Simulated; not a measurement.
CsH: several calculations on one system

**1. Relaxation**

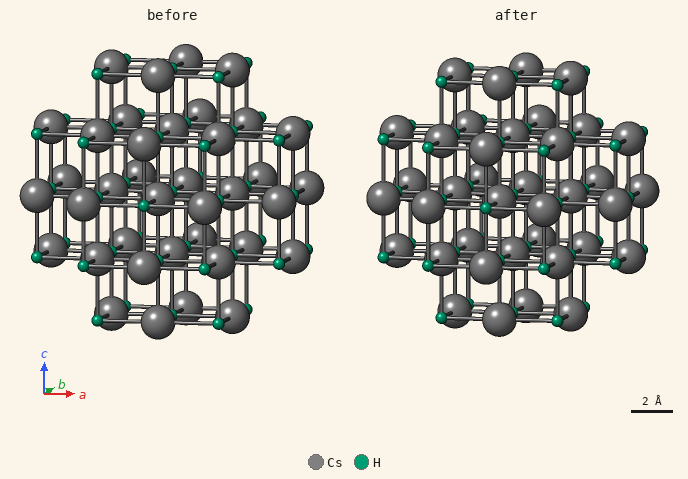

The structure of crystalline CsH (set up in Fm-3m) before (left) and after (right) a relaxation, at one scale.

Style: ball-and-stick. Shown: the conventional cell (4 times the calculation's cell), slightly off an axis. Lengths and directions refer to the drawn axes.

Case: relaxed at 2 GPa.

Computed with an electronic-structure code, DFT LDA, scalar-relativistic, plane waves, PAW. (plane-wave cutoff 420 eV; k-point mesh 8 × 8 × 8; occupations fixed; target pressure 2 GPa; no spin polarisation; cell and atoms relaxed; force threshold 0.001 eV/Å; at most 60 steps)

Question: Summarise the run.

Answer: The atoms keep their places relative to the cell (all moves are under 0.005 Å). Cell: a = b = c 6.097 → 5.837 Å (−4.3 %). Volume −12.3 %. Near-neighbour distances that change, for instance: Cs–H 3.049 → 2.918 Å. The space group stays Fm-3m (No. 225). Over 3 accepted moves (4 points after the start) the energy rises by 19.5 meV per atom. With the target pressure of 2 GPa, the enthalpy E + pV changes by −23.9 meV per atom. All forces vanish by symmetry, so only the cell relaxes. Pressure: 0.00 GPa at the start and 1.99 GPa at the end. The SCF was repeated once at an unchanged geometry on a basis and grid sized afresh for the cell, which shifted the energy by 0.5 meV per atom at most. The run took 5.4 s on 1 thread of Arm Neoverse V1 (shared host), peak memory 0.29 GiB.

**2. Relaxation**

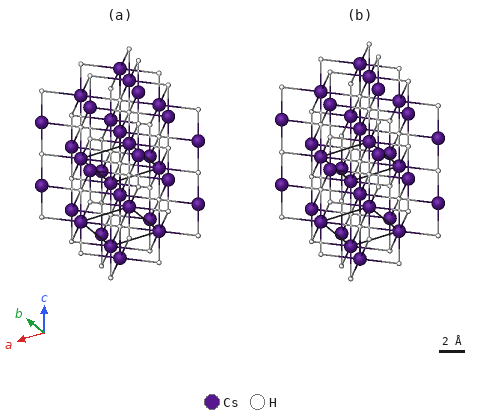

The structure of crystalline CsH (set up in I4/mmm) before (left) and after (right) a relaxation, at one scale.

The picture is a ball-and-stick view of the cell of the calculation, repeated 1 × 1 × 2 with one cell outlined, seen from a free direction.

Case: biaxial strain in the a-b plane of +6.0 %; c and atoms relaxed.

The calculation used DFT LDA, scalar-relativistic, plane waves, PAW. Set-up: plane-wave cutoff 420 eV; k-point mesh 6 × 6 × 6; occupations gaussian; smearing width 0.02 eV; no spin polarisation; cell relaxed at fixed a, b, gamma; force threshold 0.008 eV/Å; at most 40 steps.

What changed between the two?

Answer. The atoms keep their places relative to the cell (all moves are under 0.005 Å). The volume changes by +3.0 %, with a = b unchanged at 4.574 Å, c 5.883 → 6.058 Å (+3.0 %). Among the contacts that change: Cs–H 2.941 → 3.029 Å. After 3 accepted moves (4 points after the start) the energy has fallen by 3.1 meV per atom. All forces vanish by symmetry, so only the cell relaxes. Pressure: −0.59 GPa at the start and −0.98 GPa at the end. At 1 point the geometry stayed and the basis and grid were re-selected for the new cell (energy shift of 0.2 meV per atom at most each time). Cost: 18 s on 1 thread of Arm Neoverse V2, on a shared host, peak memory 0.36 GiB.

**3. A change**

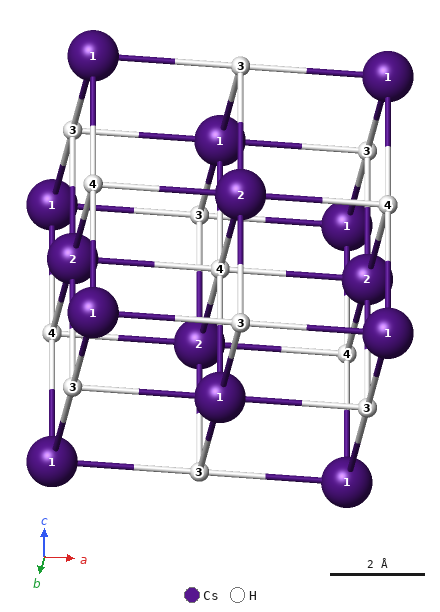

This is a crystal of CsH (set up in Fm-3m). Style: ball-and-stick. Shown: the conventional cell (2 times the calculation's cell), from a free direction. Lengths and directions refer to the drawn axes.

Computed with DFT r2SCAN, scalar-relativistic, plane waves, PAW. Set-up: plane-wave cutoff 500 eV; k-point mesh 6 × 6 × 4; occupations gaussian; smearing width 0.02 eV; no spin polarisation.

The variant: Equal strain along all axes, −4.0 %, is applied. Symmetry leaves the atoms no freedom, so this is a single point.

> What does the calculation give for the changed structure?

It costs 16.3 meV per atom. The pressure goes from 0.0 to 1.5 GPa. All forces vanish by symmetry. Near-neighbour distances before and after: Cs–H 3.188 → 3.060 Å. The space group stays Fm-3m (No. 225).

The changed structure in the same view:

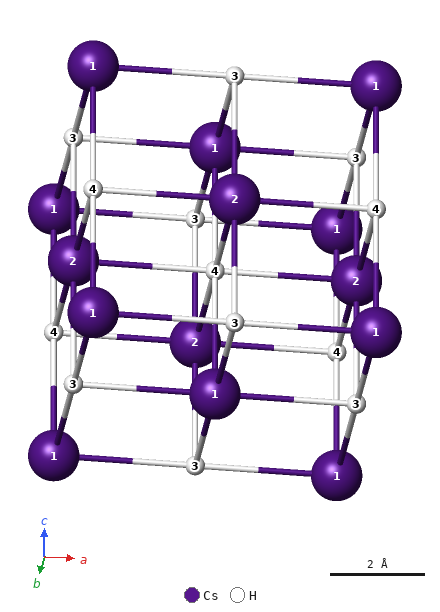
